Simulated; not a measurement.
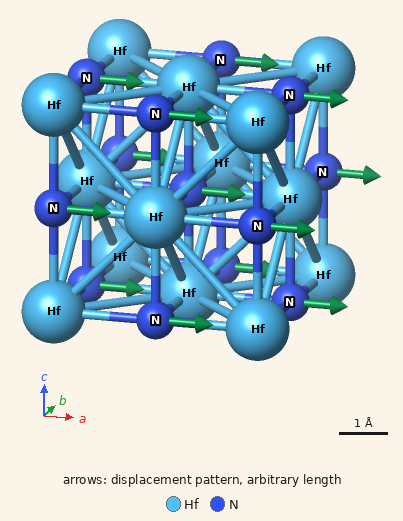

The lowest optical mode of a crystal of HfN relaxed at 4 GPa, space group Fm-3m (No. 225), at the zone centre. The green arrows are the displacements of the atoms (eigenvector over the root of the mass), of arbitrary overall length and sign. A ball-and-stick model of the conventional cell (4 times the calculation's cell), seen slightly off an axis. Lengths and directions refer to the drawn axes.

The calculation used DFT PBE, scalar-relativistic, plane waves, PAW. Settings: plane-wave cutoff 420 eV; k-point mesh 16 × 16 × 16; occupations fermi dirac; smearing width 0.15 eV; target pressure 4 GPa; no spin polarisation.

The frequencies depend somewhat on the k-mesh and the smearing.

Is this crystal at a minimum with respect to the drawn distortion?

Yes: this softest mode has a real frequency, and so have all others here. That speaks for this wave vector alone: the rest of the zone isn't judged here. This is the T₁u mode (triply degenerate; one member of the set is drawn) at 492 cm⁻¹, the only optical level, infrared-active by symmetry. The N sublattice moves against the Hf sublattice, along a; it stretches short Hf–N bonds (2.26 Å); the kinetic energy is shared as N 93 %, Hf 7 %. In this calculation the crystal has no gap, so free carriers would screen its infrared response.

The PBE phonon run behind this needed 41 s of wall time on one thread of Intel Xeon Platinum 8488C (Sapphire Rapids), with a peak memory of 0.86 GiB. Command: `dft run input.yaml --threads 1 --pin off --max-ram 3072MiB --backend cpu --events-out ev --progress --plain --runs-dir out`. The host was shared, and the program was a development build.
